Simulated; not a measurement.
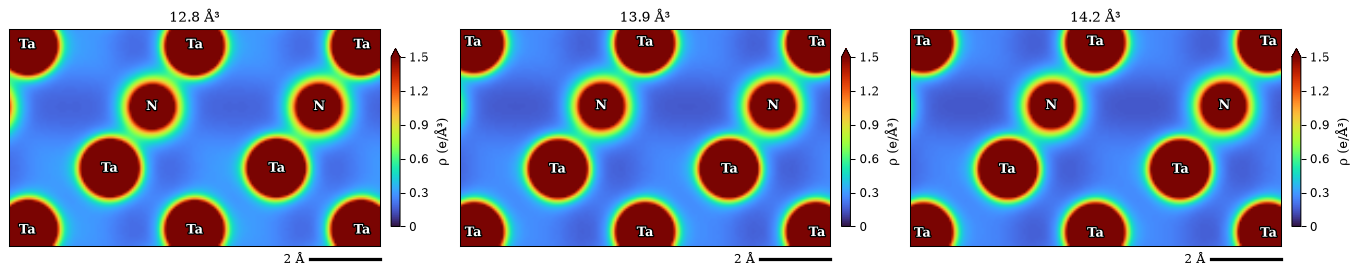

Ta2N. The valence electron density of cells scaled evenly to different volumes (given per atom above each panel), on the (110) plane of each (indices in the axes of the cell below), at one length scale and on one colour scale.

A structure from a database of computed crystals, not necessarily the ambient phase.

All numbers below come from an electronic-structure code, Kohn-Sham DFT of a periodic cell, r2SCAN, built-in PAW.

The density is the valence pseudo-density of a PAW calculation; it isn't the true density close to the nuclei.

The largest cell:

```cif
data_structure
_symmetry_space_group_name_H-M 'P 1'
_symmetry_Int_Tables_number 1
_cell_length_a 3.1538
_cell_length_b 3.1538
_cell_length_c 4.9339
_cell_angle_alpha 90.000
_cell_angle_beta 90.000
_cell_angle_gamma 120.000
_cell_volume 42.50
loop_
_atom_site_label
_atom_site_type_symbol
_atom_site_fract_x
_atom_site_fract_y
_atom_site_fract_z
_atom_site_occupancy
Ta1 Ta 0.33333 0.66667 0.25471 1
Ta2 Ta 0.66667 0.33333 0.74529 1
N1 N 0.00000 0.00000 0.00000 1
```

| volume (Å³/atom) | Ta–N contact in the plane (Å) | ρ at its midpoint (e/Å³) | pressure (GPa) | 
| --- | --- | --- | --- |
| 12.80 | 2.139 | 0.635 | 14.3 | 
| 13.08 | 2.154 | ? | ? | 
| 13.89 | 2.198 | 0.558 | −10.5 | 
| 14.17 | 2.212 | 0.541 | −15.2 | 

> Estimate the missing row, and compare with the calculation.

Over the known rows ln ρ falls by 2.19 per Å of Ta–N distance (a least-squares line), which gives 0.614 e/Å³ at 2.154 Å; the calculation gives 0.615 e/Å³. For the pressure, a straight line in volume between the neighbouring rows gives 7.9 GPa; the calculation gives 7.1, lower because pressure rises ever faster on compression.

Timing: 4 timed runs behind this (r2SCAN single point; inputs of 3 atoms) needed 4.2 to 4.5 s of wall time each, on 2 threads of AMD EPYC 7R13 (Zen 3). Launch command: `dft run input.yaml --threads 2 --pin off --max-ram 5632MiB --backend cpu --events-out ev --progress --plain --runs-dir out`. The hosts were shared, and the program was a development build.
